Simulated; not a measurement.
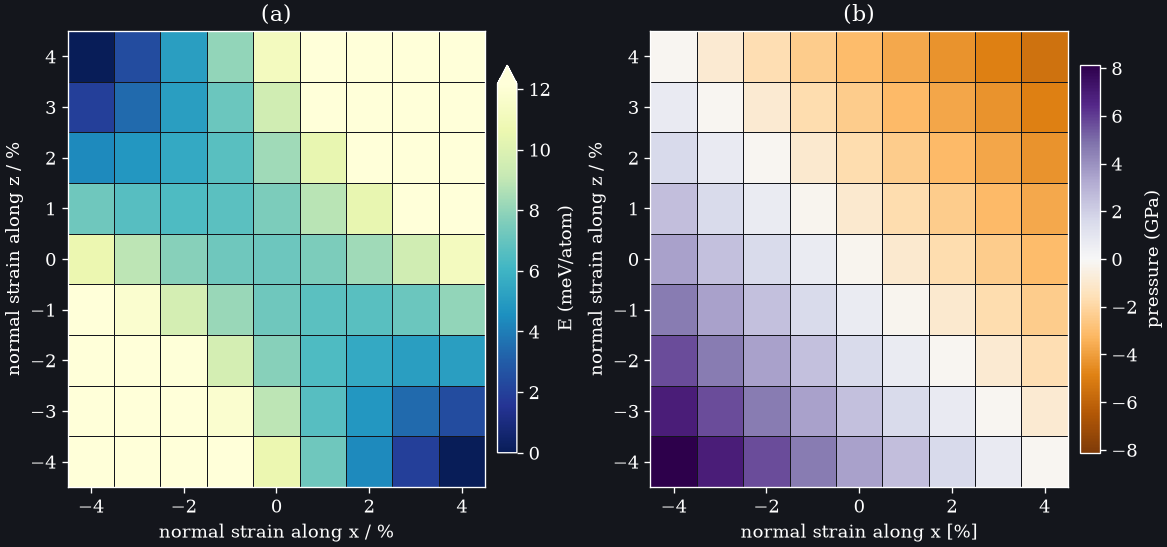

Zn (Im-3m, No. 229; 1 atom in the cell). The energy is mapped over two homogeneous strains (x, y and z along the cube axes). First axis: normal strain along x. Second axis: normal strain along z. Nothing is relaxed (symmetry fixes all fractional coordinates). Grid: 9 × 9 points; 45 points were computed and 36 follow by symmetry. Points are written as (first, second). Energies: meV/atom, counted from the lowest grid point. Theory: DFT PBEsol, scalar-relativistic, plane waves, PAW. Settings: cutoff 520 eV, k-mesh 20×20×20, gaussian smearing 0.15 eV, no spin polarisation.

Panel (a) is the energy and panel (b) the computed pressure on the same grid.

The picture shows one coloured cell a grid point, one colour for all values above the top of the scale.

Q: How does the pressure vary over the map, and what is it at the lowest grid point?

A: It runs from −5.5 GPa at (4 %, 4 %) to 8.1 GPa at (−4 %, −4 %). At the lowest grid point, (−4 %, 4 %), it is −0.1 GPa. That point lies on the edge of the scan.

Cost: the run behind this took 4.4 min (wall time) on one thread of AMD EPYC 9R14 (Zen 4). Command: `dft run input.yaml --threads 1 --pin off --max-ram 2048MiB --backend cpu --events-out ev --progress --plain --runs-dir out`. The host was shared with other jobs. The program was a development build.
